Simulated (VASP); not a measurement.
# Geometry relaxation of CoO (part 2 of 3)

Continued. System: CoO (I4/mmm, 2 atoms in the cell). Method: Kohn-Sham DFT of a periodic cell, PBE, VASP PAW PBE potentials, recommended, spin-polarised (VASP 6.6.1); cutoff 250 eV, 9×9×9 k-mesh, fermi-dirac of 0.05 eV, collinear spins. The structure derives from an entry of the Crystallography Open Database. Some settings of this run were made unusual or wrong on purpose.

Geometry of the input (Å; fractional positions):
```
-1.5080  1.5080  2.1073
1.5080  -1.5080  2.1073
1.5080  1.5080  -2.1073
Co 0.0000  0.0000  0.0000
O  0.5000  0.5000  0.0000
```

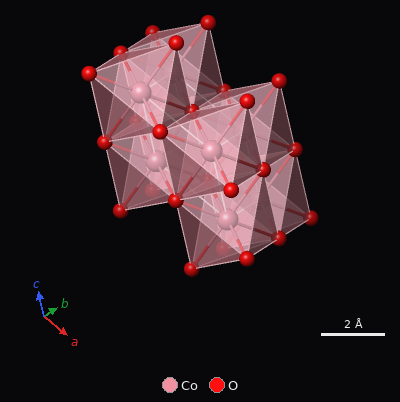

Fig. 1: The structure as given in the input (polyhedral view of the cell of the calculation, seen slightly off an axis; polyhedra are completed across the faces of the cell).

**Parts of OUTCAR, continued**
```
----------------------------------------------------------------------------------------

 KPOINTS: k-points

Automatic generation of k-mesh.
 Grid dimensions read from file:
 generate k-points for:    9    9    9

 Generating k-lattice:

  Cartesian coordinates                     Fractional coordinates (reciprocal lattice)
     0.000000000  0.036840543  0.026364003     0.111111111  0.000000000  0.000000000
     0.036840543  0.000000000  0.026364003     0.000000000  0.111111111  0.000000000
     0.036840543  0.036840543  0.000000000     0.000000000  0.000000000  0.111111111

  Length of vectors
     0.045302167  0.045302167  0.052100396

  Shift w.r.t. Gamma in fractional coordinates (k-lattice)
     0.000000000  0.000000000  0.000000000

 Subroutine IBZKPT returns following result:
 ===========================================

 Found     75 irreducible k-points:

 Following reciprocal coordinates:
            Coordinates               Weight
  0.000000  0.000000  0.000000      1.000000
  0.111111  0.000000 -0.000000      8.000000
  0.222222  0.000000 -0.000000      8.000000
  0.333333  0.000000  0.000000      8.000000
  0.444444  0.000000 -0.000000      8.000000
  0.111111  0.111111 -0.000000      8.000000
  0.222222  0.111111 -0.000000     16.000000
  0.333333  0.111111  0.000000     16.000000
  0.444444  0.111111 -0.000000     16.000000
 -0.444444  0.111111 -0.000000     16.000000
 -0.333333  0.111111 -0.000000     16.000000
 -0.222222  0.111111  0.000000     16.000000
 -0.111111  0.111111  0.000000      4.000000
  0.222222  0.222222 -0.000000      8.000000
  0.333333  0.222222 -0.000000     16.000000
  0.444444  0.222222 -0.000000     16.000000
 -0.444444  0.222222  0.000000     16.000000
 -0.333333  0.222222 -0.000000     16.000000
 -0.222222  0.222222  0.000000      4.000000
  0.333333  0.333333  0.000000      8.000000
  0.444444  0.333333  0.000000     16.000000
 -0.444444  0.333333  0.000000     16.000000
 -0.333333  0.333333  0.000000      4.000000
  0.444444  0.444444 -0.000000      8.000000
 [... further k-points ...]
   k-points           NKPTS =     75   k-points in BZ     NKDIM =     75   number of bands    NBANDS=     12
   number of dos      NEDOS =    301   number of ions     NIONS =      2
   total plane-waves  NPLWV =   1728
   dimension x,y,z NGX =    12 NGY =   12 NGZ =   12
   dimension x,y,z NGXF=    18 NGYF=   18 NGZF=   18
   ions per type =               1   1
   NGX,Y,Z   is equivalent  to a cutoff of   6.65,  6.65,  6.65 a.u.
   NGXF,Y,Z  is equivalent  to a cutoff of   9.98,  9.98,  9.98 a.u.
 SYSTEM =  unknown system
   PREC   = low       normal or accurate (medium, high low for compatibility)
   ISTART =      0    job   : 0-new  1-cont  2-samecut
   ICHARG =      2    charge: 1-file 2-atom 10-const
   ISPIN  =      2    spin polarized calculation?
   LNONCOLLINEAR =      F non collinear calculations
   LSORBIT =      F    spin-orbit coupling
   LASPH  =      T    aspherical Exc in radial PAW
   ENCUT  =  250.0 eV  18.37 Ry    4.29 a.u.   3.87  3.87  3.87*2*pi/ulx,y,z
   NELM   =     94;   NELMIN=  2; NELMDL= -5     # of ELM steps
   EDIFF  = 0.1E-05   stopping-criterion for ELM
   LREAL  =      F    real-space projection
   EDIFFG = -.2E-01   stopping-criterion for IOM
   NSW    =     30    number of steps for IOM
   IBRION =      2    ionic relax: 0-MD 1-quasi-New 2-CG
   NFREE  =      1    steps in history (QN), initial steepest desc. (CG)
   ISIF   =      3    stress and relaxation
   ISYM   =      2    0-nonsym 1-usesym 2-fastsym
   POTIM  = 0.5000    time-step for ionic-motion
   TEBEG  =    0.0;   TEEND  =   0.0 temperature during run
   PSTRESS=    0.0 pullay stress
   NELECT =      15.0000    total number of electrons
   NUPDOWN=      -1.0000    fix difference up-down
   EMIN   =  10.00;   EMAX   =-10.00  energy-range for DOS
   EFERMI =   0.00;   METHOD = LEGACY
   ISMEAR =    -1;   SIGMA  =   0.05  broadening in eV -4-tet -1-fermi 0-gaus
   EFERMI_NEDOS =   21; number of points for ismear=-14 and -15
   IALGO  =     38    algorithm
   IMIX   =      4    mixing-type and parameters
     AMIX     =   0.40;   BMIX     =  1.00
     AMIX_MAG =   1.60;   BMIX_MAG =  1.00
  volume/ion in A,a.u.               =       9.58        64.68
  Fermi-wavevector in a.u.,A,eV,Ry     =   1.508617  2.850872 30.965828  2.275924
  Thomas-Fermi vector in A             =   2.619047
   LORBIT       =     11    0 simple, 1 ext, 2 COOP (PROOUT), +10 PAW based schemes
   GGA     = PE    functional components
   LHFCALC =     F    Hartree Fock is set to
   AEXX    =    0.0000 exact exchange contribution
   IVDW    =     0    specifies the selected vdW correction
   LEPSILON=     F    determine dielectric tensor
   LRPA    =     F    only Hartree local field effects (RPA)
 conjugate gradient relaxation of ions
 spin polarized calculation
  energy-cutoff  :      250.00
  volume of cell :       19.17
 maximum number of plane-waves:       182
   NGX =  7   NGY =  7   NGZ =  7

--------------------------------------- Ionic step        1  -------------------------------------------

 number of electron      14.9999640 magnetization       2.8111200

 Free energy of the ion-electron system (eV)
  ---------------------------------------------------
  ext. energy  EPLUGINS =         0.00000000
  ---------------------------------------------------
  free energy    TOTEN  =       -13.33488509 eV

  energy without entropy =      -13.29880921  energy(sigma->0) =      -13.31684715

 E-fermi :   7.9898     XC(G=0): -12.4487     alpha+bet :-13.9413

 val. band max:        7.9866251603   @ k =  -0.2222   0.3333   0.2222
 cond. band min:       7.9915242066   @ k =  -0.1111   0.4444   0.1111
 fundamental gap:      0.0048990463
 Fermi energy:         7.9897951085

 spin component 1

 k-point     1 :       0.0000    0.0000    0.0000
  band No.  band energies     occupation
      1     -12.6743      1.00000
      2       4.7345      1.00000
      3       4.7688      1.00000
      4       4.7751      1.00000
      5       4.8006      1.00000
      6       4.8013      1.00000
      7       4.9318      1.00000
      8       4.9319      1.00000
      9       5.0556      1.00000
     10       8.8620      0.00000
     11      24.9491      0.00000
     12      26.3458      0.00000

 k-point     2 :       0.1111    0.0000   -0.0000
  band No.  band energies     occupation
      1     -12.5521      1.00000
      2       3.6725      1.00000
      3       3.7578      1.00000
      4       3.7885      1.00000
      5       4.9978      1.00000
      6       5.0664      1.00000
      7       5.3496      1.00000
      8       5.8647      1.00000
      9       5.8660      1.00000
     10       9.6978      0.00000
     11      22.8717      0.00000
     12      25.8214      0.00000

 k-point     3 :       0.2222    0.0000   -0.0000
  band No.  band energies     occupation
      1     -12.2217      1.00000
      2       2.1139      1.00000
      3       2.8978      1.00000
      4       2.9422      1.00000
      5       5.2196      1.00000
      6       5.2802      1.00000
      7       5.6405      1.00000
      8       6.8590      1.00000
      9       6.8821      1.00000
     10      11.3045      0.00000
     11      20.3217      0.00000
     12      24.1639      0.00000

 k-point     4 :       0.3333    0.0000    0.0000
  band No.  band energies     occupation
      1     -11.8205      1.00000
      2       0.6421      1.00000
      3       2.3101      1.00000
      4       2.3623      1.00000
      5       5.4850      1.00000
      6       5.5340      1.00000
      7       5.9339      1.00000
      8       7.6472      0.99894
      9       7.6955      0.99723
     10      12.5360      0.00000
     11      18.4445      0.00000
     12      22.5170      0.00000

 k-point     5 :       0.4444    0.0000   -0.0000
  band No.  band energies     occupation
      1     -11.5250      1.00000
      2      -0.1434      1.00000
      3       2.0125      1.00000
      4       2.0694      1.00000
      5       5.6655      1.00000
      6       5.7054      1.00000
      7       6.1891      1.00000
      8       8.0907      0.11730
      9       8.1551      0.03539
     10      13.0246      0.00000
     11      17.7701      0.00000
     12      21.5716      0.00000

 [... the levels of 18 k-points are left out ...]

 k-point    24 :       0.4444    0.4444   -0.0000
  band No.  band energies     occupation
      1     -11.4756      1.00000
      2       1.0801      1.00000
      3       2.8570      1.00000
      4       3.1800      1.00000
      5       4.5393      1.00000
      6       5.5933      1.00000
      7       5.7154      1.00000
      8       5.9641      1.00000
      9       6.0476      1.00000
     10      14.3462      0.00000
     11      17.9883      0.00000
     12      19.4498      0.00000

 [... further k-points ...]

 spin component 2

 k-point     1 :       0.0000    0.0000    0.0000
  band No.  band energies     occupation
      1     -12.2266      1.00000
      2       5.1984      1.00000
      3       5.2801      1.00000
      4       5.2811      1.00000
      5       6.8668      1.00000
      6       6.8669      1.00000
      7       6.9066      1.00000
      8       8.0123      0.38947
      9       8.0526      0.22172
     10       9.3736      0.00000
     11      24.8835      0.00000
     12      26.8256      0.00000

 k-point     2 :       0.1111    0.0000   -0.0000
  band No.  band energies     occupation
      1     -12.1019      1.00000
      2       4.2977      1.00000
      3       4.8336      1.00000
      4       4.8816      1.00000
      5       7.0203      1.00000
      6       7.0283      1.00000
      7       7.0904      1.00000
      8       8.4479      0.00010
      9       8.4724      0.00006
     10      10.2153      0.00000
     11      23.1637      0.00000
     12      26.3638      0.00000

 k-point     3 :       0.2222    0.0000   -0.0000
  band No.  band energies     occupation
      1     -11.7641      1.00000
      2       2.6979      1.00000
      3       4.1367      1.00000
      4       4.1876      1.00000
      5       7.3046      1.00000
      6       7.3145      1.00000
      7       7.3914      0.99999
      8       9.3288      0.00000
      9       9.3289      0.00000
     10      11.8186      0.00000
     11      20.7764      0.00000
     12      24.7845      0.00000

 k-point     4 :       0.3333    0.0000    0.0000
  band No.  band energies     occupation
      1     -11.3526      1.00000
      2       1.1863      1.00000
      3       3.5911      1.00000
      4       3.6463      1.00000
      5       7.6115      0.99948
      6       7.6396      0.99909
      7       7.7524      0.99140
      8      10.1337      0.00000
      9      10.1579      0.00000
     10      12.9753      0.00000
     11      19.0081      0.00000
     12      23.1099      0.00000

 k-point     5 :       0.4444    0.0000   -0.0000
  band No.  band energies     occupation
      1     -11.0501      1.00000
      2       0.3762      1.00000
      3       3.3018      1.00000
      4       3.3607      1.00000
      5       7.8231      0.96555
      6       7.8645      0.92457
      7       8.0845      0.13076
      8      10.6152      0.00000
      9      10.6554      0.00000
     10      13.3294      0.00000
     11      18.4459      0.00000
     12      22.1160      0.00000

 [... the levels of 18 k-points are left out ...]

 k-point    24 :       0.4444    0.4444   -0.0000
  band No.  band energies     occupation
      1     -10.9647      1.00000
      2       1.4697      1.00000
      3       3.4671      1.00000
      4       3.8656      1.00000
      5       6.1609      1.00000
      6       8.0661      0.17865
      7       8.1237      0.06423
      8       8.7446      0.00000
      9       8.9933      0.00000
     10      15.1659      0.00000
     11      18.3895      0.00000
     12      20.0492      0.00000

 [... further k-points ...]

------------------------ aborting loop because EDIFF is reached ----------------------------------------

  FORCE on cell =-STRESS in cart. coord.  units (eV):
  Direction    XX          YY          ZZ          XY          YZ          ZX
  --------------------------------------------------------------------------------------
  -------------------------------------------------------------------------------------
  Total      -11.3178662    -11.3178662    -11.2809702      0.0000000      0.0000000      0.0000000
  in kB     -946.0107565   -946.0107565   -942.9267773      0.0000000      0.0000000      0.0000000
  external PRESSURE =    -944.9827634 kB  Pullay stress =       0.0000000 kB

 VOLUME and BASIS-vectors are now :
 -----------------------------------------------------------------------------
  energy-cutoff  :      250.00
  volume of cell :       19.17
      direct lattice vectors                 reciprocal lattice vectors
    -1.508000440  1.508000440  2.107250360     0.000000000  0.331564890  0.237276030
     1.508000440 -1.508000440  2.107250360     0.331564890  0.000000000  0.237276030
     1.508000440  1.508000440 -2.107250360     0.331564890  0.331564890  0.000000000

 POSITION                                       TOTAL-FORCE (eV/Angst)
 -----------------------------------------------------------------------------------
      0.00000      0.00000      0.00000        -0.000000      0.000000      0.000000
      0.00000      0.00000      2.10725         0.000000     -0.000000     -0.000000
 -----------------------------------------------------------------------------------
    total drift:                                0.000000      0.000000      0.000000

  FREE ENERGIE OF THE ION-ELECTRON SYSTEM (eV)
  ---------------------------------------------------
  free  energy   TOTEN  =       -13.3348850929 eV

  energy  without entropy=      -13.2988092091  energy(sigma->0) =      -13.31684715

--------------------------------------- Ionic step        2  -------------------------------------------

 number of electron      15.0000105 magnetization      -0.0510056

 number of electron      15.0000124 magnetization       0.1546535

------------------------ aborting loop because EDIFF is reached ----------------------------------------

  FORCE on cell =-STRESS in cart. coord.  units (eV):
  Direction    XX          YY          ZZ          XY          YZ          ZX
  --------------------------------------------------------------------------------------
  -------------------------------------------------------------------------------------
  Total       61.8368585     61.8368585     64.9044269      0.0000000      0.0000000     -0.0000000
  in kB    13435.3155392  13435.3155392  14101.8071876      0.0000000      0.0000000     -0.0000000
  external PRESSURE =   13657.4794220 kB  Pullay stress =       0.0000000 kB

 VOLUME and BASIS-vectors are now :
 -----------------------------------------------------------------------------
  energy-cutoff  :      250.00
  volume of cell :        7.37
      direct lattice vectors                 reciprocal lattice vectors
    -1.096313375  1.096313375  1.533842311     0.000000000  0.456073976  0.325978751
     1.096313375 -1.096313375  1.533842311     0.456073976  0.000000000  0.325978751
     1.096313375  1.096313375 -1.533842311     0.456073976  0.456073976  0.000000000

 POSITION                                       TOTAL-FORCE (eV/Angst)
 -----------------------------------------------------------------------------------
      2.19263      0.00000      0.00000        -0.000000     -0.000000      0.000000
      0.00000      0.00000      1.53384         0.000000      0.000000     -0.000000
 -----------------------------------------------------------------------------------
    total drift:                                0.000000      0.000000      0.000000

  FREE ENERGIE OF THE ION-ELECTRON SYSTEM (eV)
  ---------------------------------------------------
  free  energy   TOTEN  =         3.2600148781 eV

  energy  without entropy=        3.2702459379  energy(sigma->0) =        3.26513041

--------------------------------------- Ionic step        3  -------------------------------------------

 number of electron      15.0000415 magnetization      -0.0014824

 number of electron      15.0000415 magnetization       0.0003020

------------------------ aborting loop because EDIFF is reached ----------------------------------------

  FORCE on cell =-STRESS in cart. coord.  units (eV):
  Direction    XX          YY          ZZ          XY          YZ          ZX
  --------------------------------------------------------------------------------------
  -------------------------------------------------------------------------------------
  Total       -3.6478250     -3.6478250     -3.2606081      0.0000000      0.0000000      0.0000000
  in kB     -370.7841551   -370.7841551   -331.4253871      0.0000000      0.0000000      0.0000000
  external PRESSURE =    -357.6645658 kB  Pullay stress =       0.0000000 kB

 VOLUME and BASIS-vectors are now :
 -----------------------------------------------------------------------------
  energy-cutoff  :      250.00
  volume of cell :       15.76
      direct lattice vectors                 reciprocal lattice vectors
    -1.412703705  1.412703705  1.974518682     0.000000000  0.353931258  0.253226270
     1.412703705 -1.412703705  1.974518682     0.353931258  0.000000000  0.253226270
     1.412703705  1.412703705 -1.974518682     0.353931258  0.353931258  0.000000000

 POSITION                                       TOTAL-FORCE (eV/Angst)
```

Launch command: `mpirun -np 1 vasp_std > vasp.out`.
